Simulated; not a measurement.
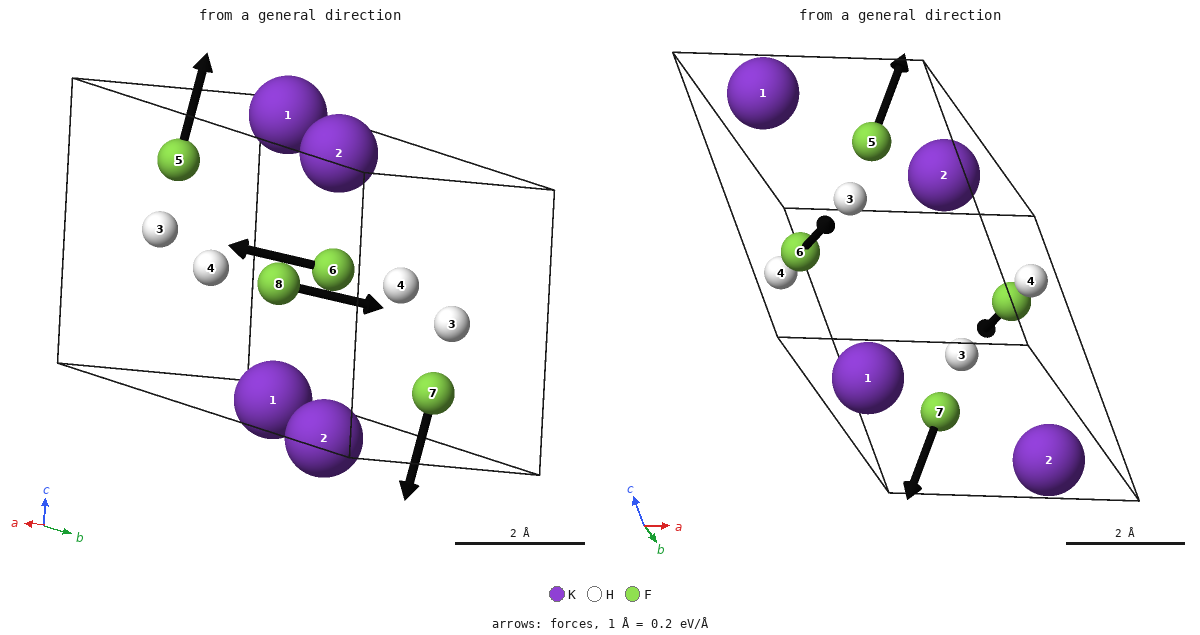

This spheres-only model is shown from two general directions. The outline marks the simulation cell. The arrows are the computed forces on the atoms.

System: KHF2. Setup: DFT, PAW plane waves, r2SCAN; a 500 eV plane-wave basis, 6×6×6 k-mesh, cold smearing of 0.061 eV, no spin polarisation.

Q: Judging by the arrows, is the geometry relaxed?

A: No. The atoms still feel forces of up to about 0.29 eV/Å, far above a usual threshold of 0.01 to 0.03 eV/Å.

Q: Which atom feels the largest force?

A: All F atoms, about 0.29 eV/Å.

The structure is a structure as deposited in the Crystallography Open Database, scaled to 100.3 % of the listed volume; no relaxation was done. The program was used for an electronic-structure calculation on it.

Timing: the run behind this (8 atoms in its input) took 1.8 min of wall time on one thread (processor not recorded). The program was a development build.
